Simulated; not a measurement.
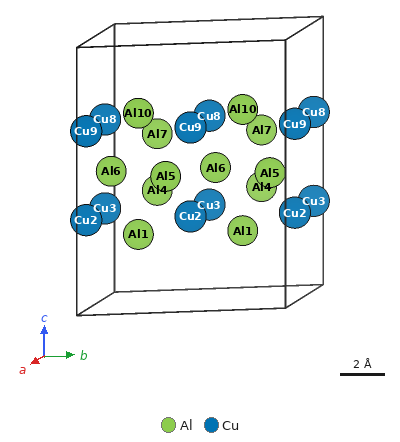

*The structure as given in the input (spheres-only view of the 1 × 2 repeat of the cell, with the vacuum cut short, seen slightly off an axis; atoms are numbered from 1 in the order of the input). An atom can appear more than once, as a periodic image.*

Geometry relaxation of Al₃Cu₂ (part 1 of 2)

System: Al₃Cu₂ (slab, 10 atoms in the cell).
Method: DFT PBEsol, scalar-relativistic, plane waves, PAW, no spin polarisation.

The structure derives from an entry of the Crystallography Open Database. The input holds or restrains some coordinates. It belongs to a series of runs on one base structure; here: clean slab, lower half held. Figures and captions count atoms from 1; the log counts them from 0 in places.

## Input
```yaml
crystal:
  lattice:
    - [4.8278486177, 0.0, 0.0]
    - [-2.4139243088, 4.2377626288, 0.0]
    - [0.0, 0.0, 22.7748846054]
  atoms:
    - { symbol: Al, position: [0.75, 0.5, 0.3732181369] }
    - { symbol: Cu, position: [0.75, 0.0, 0.4069641251] }
    - { symbol: Cu, position: [0.25, 0.0, 0.4069641251] }
    - { symbol: Al, position: [0.25, 0.5, 0.4407101134] }
    - { symbol: Al, position: [0.9093199578, 0.8186399155, 0.5] }
    - { symbol: Al, position: [0.5906800422, 0.1813600845, 0.5] }
    - { symbol: Al, position: [0.25, 0.5, 0.5592898866] }
    - { symbol: Cu, position: [0.25, 0.0, 0.5930358749] }
    - { symbol: Cu, position: [0.75, 0.0, 0.5930358749] }
    - { symbol: Al, position: [0.75, 0.5, 0.6267818631] }
basis:
  ecutwfc: 420
kpoints:
  mp_grid: { grid: [7, 7, 1] }
hamiltonian:
  xc: pbesol
scf:
  occupations: { method: gaussian, width: 0.1 }
output:
  forces: true
  eigenvalues: true
  write_density: true
  write_potential: true
  elf: true
  volumetric_format: npy
relax:
  adjacent_minimum: "off"
  f_tol: 0.03
  max_steps: 70
  constraints: [{ sites: [0, 1, 2, 3] }]
efield:
  axis: 3
  dipole_correction: true
  ramp_width: 0.04
```

Command:
```bash
dft run input.yaml --threads 4 --pin off --max-ram 10240MiB --backend cpu --events-out ev --progress --plain --runs-dir out
```

## The program's output
```
Engine: dft, aarch64-unknown-linux-gnu
Pseudopotentials: kind: paw
Pseudopotential: Al, paw, valence charge 3, recommended cutoff 420 eV (normal), Al.paw
Pseudopotential: Cu, paw, valence charge 19, recommended cutoff 420 eV (normal), Cu.paw
Functional definition: PBEsol
  exchange = pbesol_x
  correlation = pbesol_c
Crystal: 10 atoms, lattice volume = 465.958 Å³
Basis set: ecut = 420 eV, 9071 PW (Γ), exchange–correlation on 72×72×320 points (8 copies of the dense FFT grid, shifted against one another)
Bands: 57, of which v1, the nominal top of the filled ones, is band 47 counted from 1 (46 counted from 0)
Symmetry: 4 space group operations
k-points: 16 of 49
Non-local potential: Al, projectors of the file, l = 0: 2, l = 1: 2, l = 2: 1
Non-local potential: Cu, projectors of the file, l = 0: 3, l = 1: 2, l = 2: 3, l = 3: 1
PAW form: soft (Blöchl's): semilocal exchange-correlation on the pseudo side does not see the compensation charge
PAW frozen core: Al, regenerated for the run's functional, and the local potential with it (the file was generated under x = pbe(κ = 0.804, μ = 0.2195149727645171), c = pbe(β = 0.06672455060314922))
PAW frozen core: Cu, regenerated for the run's functional, and the local potential with it (the file was generated under x = pbe(κ = 0.804, μ = 0.2195149727645171), c = pbe(β = 0.06672455060314922))
PAW one-centre angular grid: Al, 110 points (default); XC on 64 Gauss nodes
PAW one-centre angular grid: Cu, 590 points (default); XC on 64 Gauss nodes
Initial density: superposition of atomic densities (neutral atoms: chi_scale 0, normalization atom), corrected by the library's trained network
Initial wavefunctions: pseudopotential atomic-orbital guess
Functional: x = pbesol(κ = 0.804, μ = 0.12345679012345678), c = pbesol(β = 0.046)
SCF iter   1: F=—  HF=-29500.972017 eV  |F-HF|=—  |Δ(HF+E_count)|=         —  Δρ=3.18e-3  dr2=7.42e-2  ethr=1.77e-3  p=-0.000 e·Å  D=-2.43e-14 V/Å  ΔV_dip=0.00 eV  dr2_dipole=1.07e-6  V_vac-E_F(+/−)=4.13/4.13 eV  ⟨swp⟩=9.2  Hψ=4160  notcnv=0
efield: sawtooth ramp at fractional position 0.9800 (placed from the atoms, in the widest stretch of the axis that holds none; the zero of the levels goes with the place), width 0.0400; the density the first Hamiltonian is built on has a dipole p = -0.000 e·Å; the dipole correction subtracts the counter field D = -2.43e-14 V/Å, which shifts the + side's vacuum level by +0.00 eV against the − side's; the planar-averaged density in the ramp window peaks in size at 1.3e-5 e/Å³
preconditioner: auto → LDOS  [metal: Δε(μ)=0.056 eV  Ē_g=6.278 eV  σ=0.100 eV  W_gap=0.31  n_scr=80 (ndim 8)  ℏωp=13.5 eV  f_vac=0.608  D(μ)=4.00/eV (n_scr^D=8)  β→1.0]
SCF iter   2: F=—  HF=-29501.003660 eV  |F-HF|=—  |Δ(HF+E_count)|=   3.16e-2  Δρ=7.28e-3  dr2=1.53e-1  ethr=7.89e-5  p=0.000 e·Å  D=3.55e-5 V/Å  ΔV_dip=-0.00 eV  dr2_dipole=1.34e-6  V_vac-E_F(+/−)=4.33/4.33 eV  ⟨swp⟩=2.0  Hψ=1908  notcnv=0  defer=60
SCF iter   3: F=—  HF=-29500.979836 eV  |F-HF|=—  |Δ(HF+E_count)|=   2.38e-2  Δρ=4.10e-3  dr2=4.70e-2  ethr=7.89e-5  p=0.000 e·Å  D=2.22e-5 V/Å  ΔV_dip=-0.00 eV  dr2_dipole=5.19e-7  V_vac-E_F(+/−)=4.29/4.29 eV  ⟨swp⟩=2.0  Hψ=1655  notcnv=0  defer=60
SCF iter   4: F=—  HF=-29500.971370 eV  |F-HF|=—  |Δ(HF+E_count)|=   8.47e-3  Δρ=8.61e-4  dr2=2.51e-3  ethr=5.00e-5  p=0.000 e·Å  D=9.60e-6 V/Å  ΔV_dip=-0.00 eV  dr2_dipole=4.77e-8  V_vac-E_F(+/−)=4.29/4.29 eV  ⟨swp⟩=2.0  Hψ=1317  notcnv=0  defer=38
SCF iter   5: F=—  HF=-29500.970854 eV  |F-HF|=—  |Δ(HF+E_count)|=   5.16e-4  Δρ=3.07e-4  dr2=2.97e-4  ethr=2.67e-6  p=-0.000 e·Å  D=-1.70e-6 V/Å  ΔV_dip=0.00 eV  dr2_dipole=2.54e-10  V_vac-E_F(+/−)=4.30/4.30 eV  ⟨swp⟩=2.1  Hψ=1336  notcnv=0  defer=38
SCF iter   6: F=-29500.970869 eV  HF=-29500.970844 eV  |F-HF|=2.47e-5  |Δ(HF+E_count)|=   9.73e-6  Δρ=5.83e-5  dr2=1.10e-5  ethr=2.39e-8  p=-0.000 e·Å  D=-4.80e-8 V/Å  ΔV_dip=0.00 eV  dr2_dipole=2.19e-9  V_vac-E_F(+/−)=4.30/4.30 eV  ⟨swp⟩=27.6  Hψ=9995  notcnv=0
SCF 1 converged in 6 iterations: F = -29500.970869 eV  dr2 = 1.10e-5
  greatest PAW one-centre occupation: 1.000 electrons in one spin orbital (limit 2), on the Cu atom at site 8 (counted from 0), in its partial waves of l = 0
relax step   1: F+E_penalty+E_count = -29500.97086866 eV  Δ(F+E_penalty+E_count) = +0.000e0 eV  max|allowed force component| = 6.596e-1 eV/Å  Δτ_max = 0.0000 Å  (6 SCF iters, dr2 threshold 2.25e-5 eV, accepted)
Initial density: handed on by an earlier stage of this run
Initial wavefunctions: those handed on with the density
iter 1 solved again at ethr=3.97e-5 eV; its pass at ethr=3.10e-3 eV (dr2=3.73e-2 eV) is discarded
SCF iter   1: F=—  HF=-29501.059908 eV  |F-HF|=—  |Δ(HF+E_count)|=         —  Δρ=2.51e-3  dr2=4.48e-2  ethr=3.97e-5  p=-0.000 e·Å  D=-7.81e-7 V/Å  ΔV_dip=0.00 eV  dr2_dipole=4.27e-3  V_vac-E_F(+/−)=4.33/4.33 eV  ⟨swp⟩=2.0  Hψ=3591  notcnv=0  defer=62
efield: sawtooth ramp at fractional position 0.9800 (handed on by an earlier solve), width 0.0400; the density the first Hamiltonian is built on has a dipole p = -0.000 e·Å; the dipole correction subtracts the counter field D = -7.81e-7 V/Å, which shifts the + side's vacuum level by +0.00 eV against the − side's; the planar-averaged density in the ramp window peaks in size at 8.0e-6 e/Å³
preconditioner: auto → LDOS  [metal: Δε(μ)=0.049 eV  Ē_g=6.380 eV  σ=0.100 eV  W_gap=0.27  n_scr=80 (ndim 8)  ℏωp=13.5 eV  f_vac=0.613  D(μ)=4.33/eV (n_scr^D=8)  β→1.0]
SCF iter   2: F=—  HF=-29501.057770 eV  |F-HF|=—  |Δ(HF+E_count)|=   2.14e-3  Δρ=3.52e-3  dr2=3.74e-2  ethr=3.97e-5  p=-0.007 e·Å  D=-2.89e-3 V/Å  ΔV_dip=0.07 eV  dr2_dipole=1.82e-5  V_vac-E_F(+/−)=4.40/4.34 eV  ⟨swp⟩=2.0  Hψ=1624  notcnv=0  defer=62
SCF iter   3: F=—  HF=-29501.055390 eV  |F-HF|=—  |Δ(HF+E_count)|=   2.38e-3  Δρ=3.00e-3  dr2=2.48e-2  ethr=3.97e-5  p=-0.007 e·Å  D=-2.84e-3 V/Å  ΔV_dip=0.06 eV  dr2_dipole=5.15e-6  V_vac-E_F(+/−)=4.39/4.33 eV  ⟨swp⟩=2.0  Hψ=1665  notcnv=0  defer=62
SCF iter   4: F=—  HF=-29501.051125 eV  |F-HF|=—  |Δ(HF+E_count)|=   4.27e-3  Δρ=1.01e-3  dr2=2.85e-3  ethr=2.64e-5  p=-0.009 e·Å  D=-3.49e-3 V/Å  ΔV_dip=0.08 eV  dr2_dipole=4.46e-7  V_vac-E_F(+/−)=4.41/4.33 eV  ⟨swp⟩=2.4  Hψ=1336  notcnv=0  defer=62
SCF iter   5: F=—  HF=-29501.050652 eV  |F-HF|=—  |Δ(HF+E_count)|=   4.73e-4  Δρ=2.19e-4  dr2=1.45e-4  ethr=3.03e-6  p=-0.010 e·Å  D=-3.77e-3 V/Å  ΔV_dip=0.09 eV  dr2_dipole=2.89e-6  V_vac-E_F(+/−)=4.42/4.33 eV  ⟨swp⟩=2.0  Hψ=1225  notcnv=0  defer=62
SCF iter   6: F=—  HF=-29501.050641 eV  |F-HF|=—  |Δ(HF+E_count)|=   1.11e-5  Δρ=1.28e-4  dr2=4.64e-5  ethr=1.55e-7  p=-0.010 e·Å  D=-3.86e-3 V/Å  ΔV_dip=0.09 eV  dr2_dipole=1.59e-8  V_vac-E_F(+/−)=4.42/4.33 eV  ⟨swp⟩=3.1  Hψ=2025  notcnv=0  defer=62
SCF iter   7: F=-29501.050636 eV  HF=-29501.050635 eV  |F-HF|=1.08e-6  |Δ(HF+E_count)|=   6.17e-6  Δρ=1.16e-5  dr2=7.77e-7  ethr=2.89e-8  p=-0.010 e·Å  D=-3.90e-3 V/Å  ΔV_dip=0.09 eV  dr2_dipole=4.69e-8  V_vac-E_F(+/−)=4.42/4.33 eV  ⟨swp⟩=24.9  Hψ=10184  notcnv=0
SCF 2 converged in 7 iterations: F = -29501.050636 eV  dr2 = 7.77e-7
  greatest PAW one-centre occupation: 1.000 electrons in one spin orbital (limit 2), on the Cu atom at site 2 (counted from 0), in its partial waves of l = 0
relax step   2: F+E_penalty+E_count = -29501.05063613 eV  Δ(F+E_penalty+E_count) = -7.977e-2 eV  max|allowed force component| = 2.069e-1 eV/Å  Δτ_max = 0.1751 Å  (7 SCF iters, dr2 threshold 2.72e-5 eV, accepted)
SCF iter   1: F=—  HF=-29501.065898 eV  |F-HF|=—  |Δ(HF+E_count)|=         —  Δρ=9.28e-4  dr2=1.27e-2  ethr=9.37e-5  p=-0.010 e·Å  D=-3.90e-3 V/Å  ΔV_dip=0.09 eV  dr2_dipole=1.29e-3  V_vac-E_F(+/−)=4.43/4.34 eV  ⟨swp⟩=3.8  Hψ=1956  notcnv=0  defer=63
efield: sawtooth ramp at fractional position 0.9800 (handed on by an earlier solve), width 0.0400; the density the first Hamiltonian is built on has a dipole p = -0.010 e·Å; the dipole correction subtracts the counter field D = -3.90e-3 V/Å, which shifts the + side's vacuum level by +0.09 eV against the − side's; the planar-averaged density in the ramp window peaks in size at 6.5e-6 e/Å³
preconditioner: auto → LDOS  [metal: Δε(μ)=0.039 eV  Ē_g=6.427 eV  σ=0.100 eV  W_gap=0.21  n_scr=80 (ndim 8)  ℏωp=13.5 eV  f_vac=0.614  D(μ)=4.63/eV (n_scr^D=8)  β→1.0]
SCF iter   2: F=—  HF=-29501.063834 eV  |F-HF|=—  |Δ(HF+E_count)|=   2.06e-3  Δρ=1.09e-3  dr2=4.46e-3  ethr=1.35e-5  p=-0.013 e·Å  D=-5.11e-3 V/Å  ΔV_dip=0.12 eV  dr2_dipole=6.00e-5  V_vac-E_F(+/−)=4.46/4.34 eV  ⟨swp⟩=2.1  Hψ=1551  notcnv=0  defer=64
SCF iter   3: F=—  HF=-29501.064273 eV  |F-HF|=—  |Δ(HF+E_count)|=   4.39e-4  Δρ=1.44e-3  dr2=5.82e-3  ethr=4.75e-6  p=-0.014 e·Å  D=-5.26e-3 V/Å  ΔV_dip=0.12 eV  dr2_dipole=7.62e-5  V_vac-E_F(+/−)=4.46/4.34 eV  ⟨swp⟩=2.9  Hψ=1716  notcnv=0  defer=64
SCF iter   4: F=—  HF=-29501.063204 eV  |F-HF|=—  |Δ(HF+E_count)|=   1.07e-3  Δρ=2.82e-4  dr2=3.36e-4  ethr=4.75e-6  p=-0.014 e·Å  D=-5.38e-3 V/Å  ΔV_dip=0.12 eV  dr2_dipole=2.30e-5  V_vac-E_F(+/−)=4.47/4.34 eV  ⟨swp⟩=2.0  Hψ=1215  notcnv=0  defer=64
SCF iter   5: F=—  HF=-29501.063115 eV  |F-HF|=—  |Δ(HF+E_count)|=   8.92e-5  Δρ=1.01e-4  dr2=4.55e-5  ethr=3.58e-7  p=-0.014 e·Å  D=-5.46e-3 V/Å  ΔV_dip=0.12 eV  dr2_dipole=2.36e-6  V_vac-E_F(+/−)=4.47/4.34 eV  ⟨swp⟩=2.0  Hψ=1287  notcnv=0  defer=64
SCF iter   6: F=—  HF=-29501.063117 eV  |F-HF|=—  |Δ(HF+E_count)|=   1.77e-6  Δρ=7.09e-5  dr2=1.43e-5  ethr=4.84e-8  p=-0.014 e·Å  D=-5.44e-3 V/Å  ΔV_dip=0.12 eV  dr2_dipole=4.78e-8  V_vac-E_F(+/−)=4.47/4.34 eV  ⟨swp⟩=2.0  Hψ=1424  notcnv=0  defer=64
SCF iter   7: F=-29501.063116 eV  HF=-29501.063116 eV  |F-HF|=6.44e-7  |Δ(HF+E_count)|=   1.03e-6  Δρ=9.33e-6  dr2=3.24e-7  ethr=2.85e-9  p=-0.014 e·Å  D=-5.44e-3 V/Å  ΔV_dip=0.12 eV  dr2_dipole=1.33e-8  V_vac-E_F(+/−)=4.47/4.34 eV  ⟨swp⟩=21.7  Hψ=9089  notcnv=0
SCF 3 converged in 7 iterations: F = -29501.063116 eV  dr2 = 3.24e-7
relax step   3: F+E_penalty+E_count = -29501.06311615 eV  Δ(F+E_penalty+E_count) = -1.248e-2 eV  max|allowed force component| = 3.142e-2 eV/Å  Δτ_max = 0.0655 Å  (7 SCF iters, dr2 threshold 2.68e-6 eV, accepted)
SCF iter   1: F=—  HF=-29501.064060 eV  |F-HF|=—  |Δ(HF+E_count)|=         —  Δρ=6.54e-4  dr2=1.57e-3  ethr=1.08e-5  p=-0.014 e·Å  D=-5.44e-3 V/Å  ΔV_dip=0.12 eV  dr2_dipole=6.98e-5  V_vac-E_F(+/−)=4.47/4.34 eV  ⟨swp⟩=2.9  Hψ=1803  notcnv=0  defer=64
efield: sawtooth ramp at fractional position 0.9800 (handed on by an earlier solve), width 0.0400; the density the first Hamiltonian is built on has a dipole p = -0.014 e·Å; the dipole correction subtracts the counter field D = -5.44e-3 V/Å, which shifts the + side's vacuum level by +0.12 eV against the − side's; the planar-averaged density in the ramp window peaks in size at 6.9e-6 e/Å³
preconditioner: auto → LDOS  [metal: Δε(μ)=0.032 eV  Ē_g=6.427 eV  σ=0.100 eV  W_gap=0.17  n_scr=80 (ndim 8)  ℏωp=13.5 eV  f_vac=0.615  D(μ)=4.53/eV (n_scr^D=8)  β→1.0]
SCF iter   2: F=—  HF=-29501.063727 eV  |F-HF|=—  |Δ(HF+E_count)|=   3.33e-4  Δρ=5.05e-4  dr2=1.07e-3  ethr=1.67e-6  p=-0.014 e·Å  D=-5.44e-3 V/Å  ΔV_dip=0.12 eV  dr2_dipole=2.86e-5  V_vac-E_F(+/−)=4.47/4.35 eV  ⟨swp⟩=2.5  Hψ=1925  notcnv=0  defer=64
SCF iter   3: F=—  HF=-29501.063617 eV  |F-HF|=—  |Δ(HF+E_count)|=   1.10e-4  Δρ=4.61e-4  dr2=6.09e-4  ethr=1.14e-6  p=-0.013 e·Å  D=-5.23e-3 V/Å  ΔV_dip=0.12 eV  dr2_dipole=2.89e-6  V_vac-E_F(+/−)=4.47/4.35 eV  ⟨swp⟩=2.4  Hψ=1700  notcnv=0  defer=64
SCF iter   4: F=—  HF=-29501.063515 eV  |F-HF|=—  |Δ(HF+E_count)|=   1.02e-4  Δρ=8.90e-5  dr2=3.54e-5  ethr=6.48e-7  p=-0.014 e·Å  D=-5.27e-3 V/Å  ΔV_dip=0.12 eV  dr2_dipole=3.57e-7  V_vac-E_F(+/−)=4.47/4.35 eV  ⟨swp⟩=2.0  Hψ=1205  notcnv=0  defer=64
SCF iter   5: F=—  HF=-29501.063450 eV  |F-HF|=—  |Δ(HF+E_count)|=   6.52e-5  Δρ=3.57e-5  dr2=4.80e-6  ethr=3.77e-8  p=-0.014 e·Å  D=-5.33e-3 V/Å  ΔV_dip=0.12 eV  dr2_dipole=1.39e-7  V_vac-E_F(+/−)=4.47/4.35 eV  ⟨swp⟩=2.0  Hψ=1355  notcnv=0  defer=64
SCF iter   6: F=—  HF=-29501.063451 eV  |F-HF|=—  |Δ(HF+E_count)|=   5.90e-7  Δρ=1.97e-5  dr2=1.34e-6  ethr=5.10e-9  p=-0.014 e·Å  D=-5.35e-3 V/Å  ΔV_dip=0.12 eV  dr2_dipole=5.36e-8  V_vac-E_F(+/−)=4.47/4.35 eV  ⟨swp⟩=2.1  Hψ=1425  notcnv=0  defer=64
SCF iter   7: F=-29501.063451 eV  HF=-29501.063450 eV  |F-HF|=1.06e-7  |Δ(HF+E_count)|=   7.73e-8  Δρ=3.04e-6  dr2=3.44e-8  ethr=1.06e-10  p=-0.014 e·Å  D=-5.36e-3 V/Å  ΔV_dip=0.12 eV  dr2_dipole=1.72e-9  V_vac-E_F(+/−)=4.47/4.35 eV  ⟨swp⟩=18.5  Hψ=8473  notcnv=0
SCF 4 converged in 7 iterations: F = -29501.063451 eV  dr2 = 3.44e-8
relax step   4: F+E_penalty+E_count = -29501.06345054 eV  Δ(F+E_penalty+E_count) = -3.344e-4 eV  max|allowed force component| = 1.411e-2 eV/Å  Δτ_max = 0.0120 Å  (7 SCF iters, accepted)
```

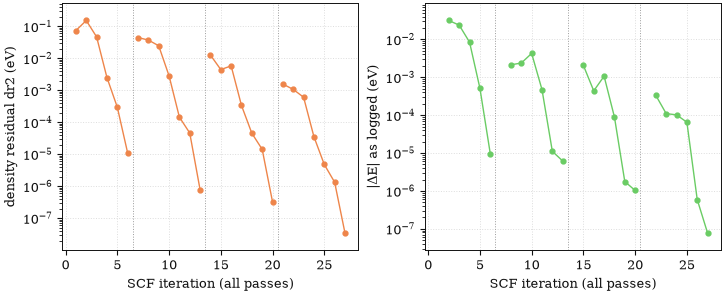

*Convergence of the self-consistent field: density residual dr2 and size of the energy change against the SCF iteration. The dotted lines part the SCF passes of the relaxation: geometry steps, rejected trials and re-solves on a re-selected basis.*

The passes take 6, 7, 7 and 7 iterations.

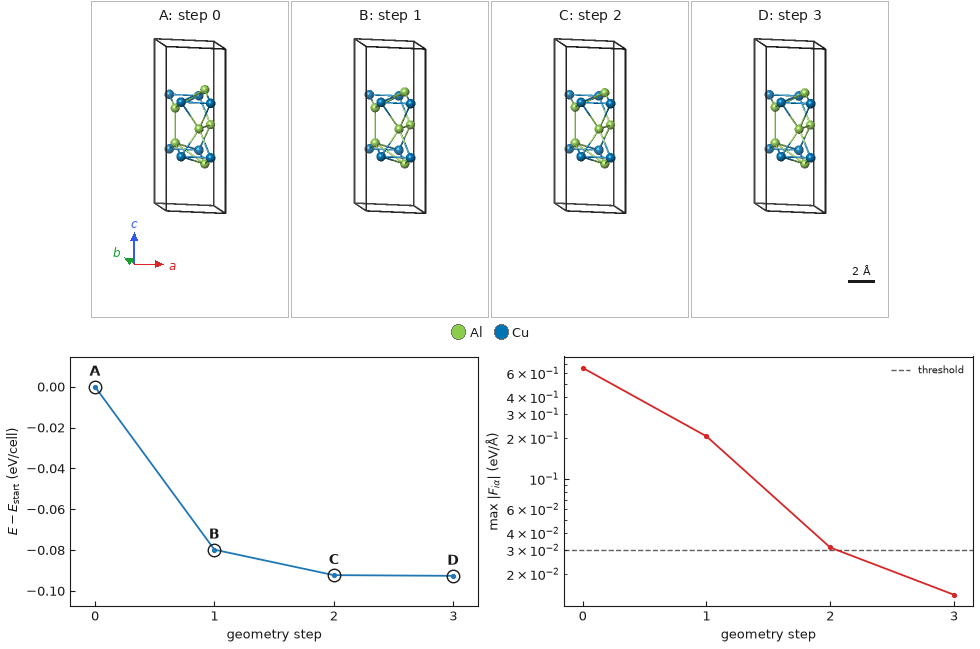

*Frames of the restrained relaxation (ball-and-stick view of the cell of the calculation, with the vacuum cut short, seen slightly off an axis) above the curves, on which the letters mark them (the first geometry is step 0 here and step 1 in the log).*

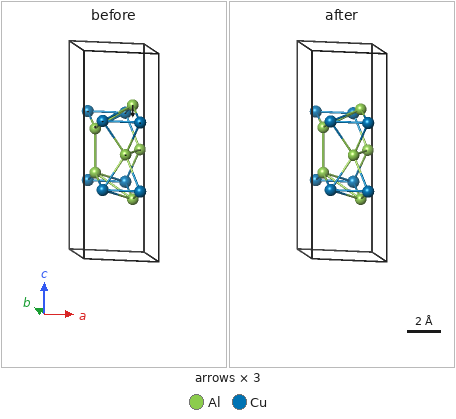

*Before (left) and after (right) the restrained relaxation, at one scale (ball-and-stick view of the cell of the calculation, with the vacuum cut short, seen slightly off an axis). The black arrows give the displacements, magnified 3 times.*

After 3 geometry steps the energy has fallen by 92.6 meV per cell of the calculation. The largest force component left free by the constraints goes from 0.66 to 0.014 eV/Å. Al10 moves most: 0.25 Å. By element the largest moves are Al 0.25 Å, Cu 0.03 Å. The cell stays as it was. Among the contacts that change: Al7–Al10 2.862 → 2.703 Å, Al4–Al7 2.701 → 2.768 Å, Cu8–Al10 2.557 → 2.499 Å, Al7–Cu8 2.557 → 2.529 Å. Among the angles that change: Al7–Al10–Al7 115.0° → 126.5°, Cu8–Al10–Cu8 145.0° → 154.7°, Al7–Al10–Cu8 103.7° → 109.4°. (Atoms are counted from 1 in the order of the input.)
